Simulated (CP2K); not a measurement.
# A series of single points on PtS2

System: PtS2 (P-3m1, 3 atoms in the cell).
Method: Kohn-Sham DFT of a periodic cell, PBEsol, GTH-PBE with UZH-TZVP basis, no spin polarisation (CP2K 2026.2).

The 6 runs differ only in the geometry, by an even scaling of the cell at fixed fractional positions. The structure derives from an entry of the Crystallography Open Database.

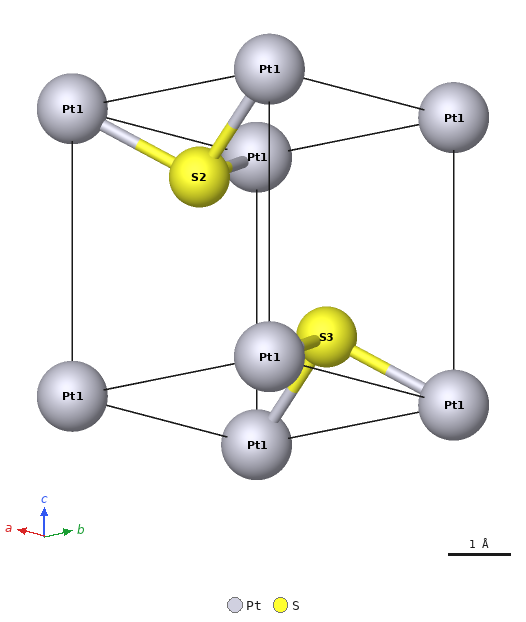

Figure 1. The structure of run 4 (ball-and-stick view of the cell of the calculation, seen at an oblique angle; atoms are numbered from 1 in the order of the input).

**Input of run 4**
```
&GLOBAL
  PROJECT pts2_eos
  RUN_TYPE ENERGY_FORCE
  PRINT_LEVEL LOW
&END GLOBAL
&FORCE_EVAL
  METHOD QS
  STRESS_TENSOR ANALYTICAL
  &DFT
    BASIS_SET_FILE_NAME BASIS_MOLOPT_UZH
    POTENTIAL_FILE_NAME POTENTIAL_UZH
    WFN_RESTART_FILE_NAME previous-RESTART.kp
    &MGRID
      CUTOFF 450
      REL_CUTOFF 60
      NGRIDS 5
    &END MGRID
    &QS
      METHOD GPW
      EPS_DEFAULT 1.0E-10
    &END QS
    &KPOINTS
      SCHEME MONKHORST-PACK 9 9 5
      GAMMA_CENTERED T
      SYMMETRY T
      SYMMETRY_BACKEND SPGLIB
    &END KPOINTS
    &SCF
      SCF_GUESS RESTART
      EPS_SCF 1.0E-6
      MAX_SCF 100
      ADDED_MOS 15
      CHOLESKY OFF
      EPS_EIGVAL 1.0E-7
      &DIAGONALIZATION ON
        ALGORITHM STANDARD
      &END DIAGONALIZATION
      &MIXING ON
        METHOD BROYDEN_MIXING
        ALPHA 0.4
        BETA 1.5
        NBUFFER 8
      &END MIXING
      &SMEAR ON
        METHOD FERMI_DIRAC
        ELECTRONIC_TEMPERATURE [K] 580.226
      &END SMEAR
    &END SCF
    &XC
      &XC_FUNCTIONAL
        &GGA_X_PBE_SOL
        &END GGA_X_PBE_SOL
        &GGA_C_PBE_SOL
        &END GGA_C_PBE_SOL
      &END XC_FUNCTIONAL
    &END XC
    &PRINT
      &KPOINTS ON
      &END KPOINTS
      &MULLIKEN ON
      &END MULLIKEN
      &MO ON
        ENERGIES T
        OCCUPATION_NUMBERS T
        &EACH
          QS_SCF 0
        &END EACH
        ADD_LAST NUMERIC
      &END MO
    &END PRINT
  &END DFT
  &SUBSYS
    &CELL
      ABC 3.5666655845 3.5666655845 5.0721705089
      ALPHA_BETA_GAMMA 90.0000000000 90.0000000000 120.0000000005
      PERIODIC XYZ
    &END CELL
    &COORD
      SCALED
      Pt  0.0000000000 0.0000000000 0.0000000000
      S   0.6666666667 0.3333333333 0.7730000000
      S   0.3333333333 0.6666666667 0.2270000000
    &END COORD
    &KIND Pt
      BASIS_SET TZVP-MOLOPT-PBE-GTH-q18
      POTENTIAL GTH-PBE-q18
    &END KIND
    &KIND S
      BASIS_SET TZVP-MOLOPT-PBE-GTH-q6
      POTENTIAL GTH-PBE-q6
    &END KIND
    &PRINT
      &ATOMIC_COORDINATES ON
      &END ATOMIC_COORDINATES
      &CELL ON
      &END CELL
    &END PRINT
  &END SUBSYS
  &PRINT
    &FORCES ON
    &END FORCES
    &STRESS_TENSOR ON
    &END STRESS_TENSOR
  &END PRINT
&END FORCE_EVAL
```

Command:
```bash
OMP_NUM_THREADS=1 cp2k.psmp -i pts2_eos.inp -o pts2_eos.out
```

Run 2 has the same physical settings and fractional positions; its lattice vectors (Å) are:
```
   3.495313    0.000000    0.000000
  -1.747657    3.027030    0.000000
   0.000000    0.000000    4.970700
```

**Results, with one run withheld**

```csv
run,volume per atom (Å³),"free energy per atom, from the lowest run given (meV)",pressure (GPa),gap on the mesh (eV)
1,17.165,116.43,20.42,1.02
2,17.531,?,?,?
3,17.896,44.07,11.64,0.98
4,18.626,7.62,4.60,0.94
5,18.992,0.59,1.62,0.93
6,19.357,0.00,−1.05,0.91
```

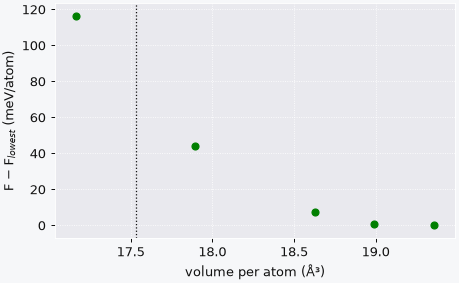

Figure 2. Free energy per atom of the runs given; the dotted line marks run 2.

Estimate the energy of run 2 from the others.

A cubic polynomial in V^(−2/3) (the Birch–Murnaghan form), fitted to the 5 runs given, misses them by at most 0.01 meV per atom. With x = V^(−2/3) − 0.14359 Å⁻², it reads F = 16.432 + 8175.4 x + 9.9654e+05 x² + 2.2753e+06 x³ (meV per atom). At run 2 it gives 75.21 meV per atom, and the run itself gives 75.25. The slope of the fit gives a pressure −dF/dV of 15.77 GPa there, and the run prints 15.79 GPa. The fit has its minimum at 19.208 Å³ per atom, where V d²F/dV² gives 140 GPa. Cell shape and fractional positions are held, so this is the stiffness under even scaling; the relaxed bulk modulus wasn't computed and can be far lower in a crystal of layers, chains or molecules like this one. The gap on the mesh goes, without turning, from 1.02 eV in run 1 to 0.91 eV in run 6; run 2 has 1.00 eV. These are gaps of this functional on this mesh, which can miss the band edges; they aren't the measured gap.

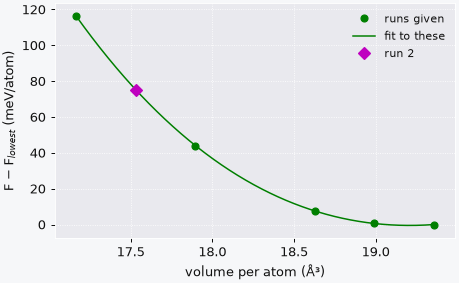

Figure 3. The fit and the withheld run.

**Some lines of the output (run 2)**
```
[...]
  Total energy:                                              -140.49995512790616
  Total energy (extrapolated to T->0):                       -140.49995504956721
 MO| E(Fermi):            0.335480 a.u.          9.128880 eV
 MO| Band gap:            0.130520 a.u.          3.551635 eV
 MO| Band gap:            0.128470 a.u.          3.495853 eV
 MO| Band gap:            0.125993 a.u.          3.428449 eV
 MO| Band gap:            0.133941 a.u.          3.644719 eV
 MO| Band gap:            0.106209 a.u.          2.890097 eV
 MO| Band gap:            0.125193 a.u.          3.406679 eV
 MO| Band gap:            0.143211 a.u.          3.896982 eV
 MO| Band gap:            0.176481 a.u.          4.802287 eV
 MO| Band gap:            0.150285 a.u.          4.089468 eV
 MO| Band gap:            0.127609 a.u.          3.472425 eV
 MO| Band gap:            0.127239 a.u.          3.462352 eV
```

Notes: Spin–orbit coupling is left out, which matters for Pt.

Timing: 6 timed runs behind this (PBEsol single point; inputs of 3 atoms) took 28 to 33 s of wall time each (median 30 s), on one thread of Arm Neoverse V1. The hosts were shared with other jobs.
